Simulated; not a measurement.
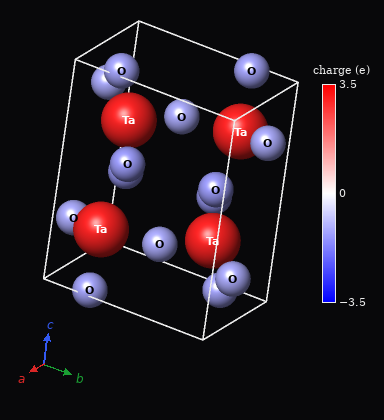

Spheres-only drawing of the structure, looking slightly off an axis. One cell (the run's own, in a reduced setting) is framed, with atoms on its boundary repeated. The atoms of this Ta₂O₅ cell are coloured by their Bader charge.

Level of theory and settings: DFT, PAW plane waves, r2SCAN, a 500 eV plane-wave basis, k-points about 0.29 Å⁻¹ apart, Fermi-Dirac smearing of 0.1 eV, no spin polarisation. The pressure of the cell is 18 GPa.

Who donates electrons here and who accepts them?

Answer. Most positive: Ta; most negative: O. Charges: about Ta +3.0 e; O -1.3 to -1.1 e. The transfer is large, as in an ionic solid.

Shown is a measured structure from the Crystallography Open Database, as it stood before any relaxation. The program was used for an electronic-structure calculation on it.

At this level of theory the cell isn't at rest (compressed, at 18 GPa and force components up to 5.7 eV/Å), so its distances can differ from those at equilibrium, the more so the softer the solid.

Time and hardware: the run behind this (14 atoms in its input) needed 4.1 min on one thread (processor not recorded). The program was a development build.
